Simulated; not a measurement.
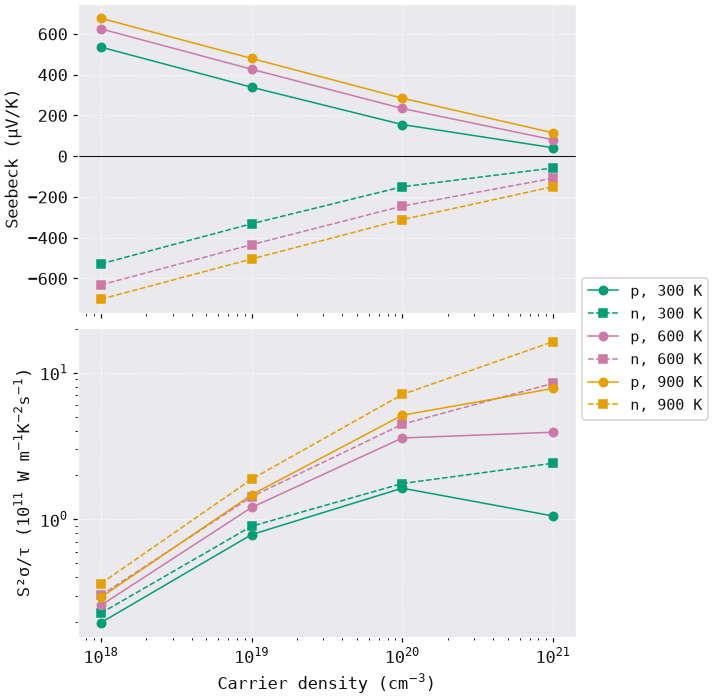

Write a caption with the findings.

Seebeck coefficient and power factor over the relaxation time against doping (rigid bands, constant relaxation time). System: GaP, space group F-43m (No. 216), 2 atoms in the cell. Method: DFT PBEsol, scalar-relativistic, plane waves, PAW, no spin polarisation, 8×8×8 k mesh, 420 eV cutoff, Gaussian smearing of 0.02 eV.

At 300 K and 10¹⁹ cm⁻³ the Seebeck coefficient is 338 μV/K for holes and −332 μV/K for electrons. At 300 K it goes from 535 to 41 μV/K for holes and from −528 to −58 μV/K for electrons between 10¹⁸ cm⁻³ and 10²¹ cm⁻³, so its size falls as carriers are added. At 10¹⁹ cm⁻³ the hole value goes from 338 to 480 μV/K on heating to 900 K. The largest power factor over τ is for n type at 10²¹ cm⁻³ and 900 K, about 16 × 10¹¹ W m⁻¹ K⁻² s⁻¹.

The bands are interpolated from a finite k mesh, so the values are approximate.

Cost: the run behind this (2 atoms in its input, 3 SCF iterations) took 80 s on one thread of Intel Xeon 6975P-C (Granite Rapids), with a peak memory of 0.8 GiB. The host was shared with other jobs. The program was a development build.
